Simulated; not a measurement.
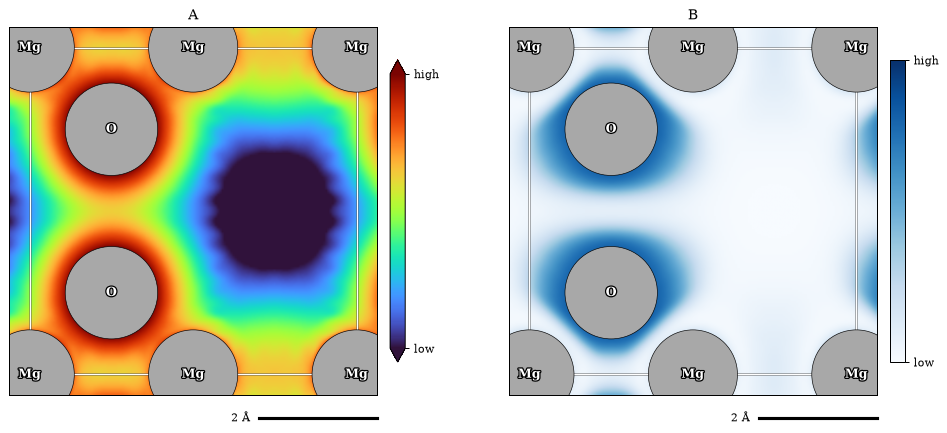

MgO: 2 fields on the (001) plane of the conventional cell, with unlabelled colour scales. Grey discs cover the atomic cores.

Space group P-4m2; a cell that goes back to a database of computed crystals (as listed there, or changed since), not necessarily the ambient phase; not relaxed (largest force 1.6 eV/Å); PAW files of the earlier set (soft_1).

All numbers below come from an electronic-structure code, DFT LDA, scalar-relativistic, plane waves, PAW.

### Match the panels to the quantities (electron localisation function and valence pseudo-density).

Panel A: valence pseudo-density. Panel B: electron localisation function. From the grid: Mg–O (1.96 Å): ρ at the midpoint is about 0.47 e/Å³; the ELF peaks at about 0.85 in the valence shell of O, 0.7 Å from its nucleus, and is about 0.35 at the midpoint (a largely ionic contact).

Cost: the LDA single point behind this (12 atoms in its input) needed 9.3 s on 4 threads of Arm Neoverse V1, with a peak memory of 0.63 GiB. The host was shared, and the program was a development build.
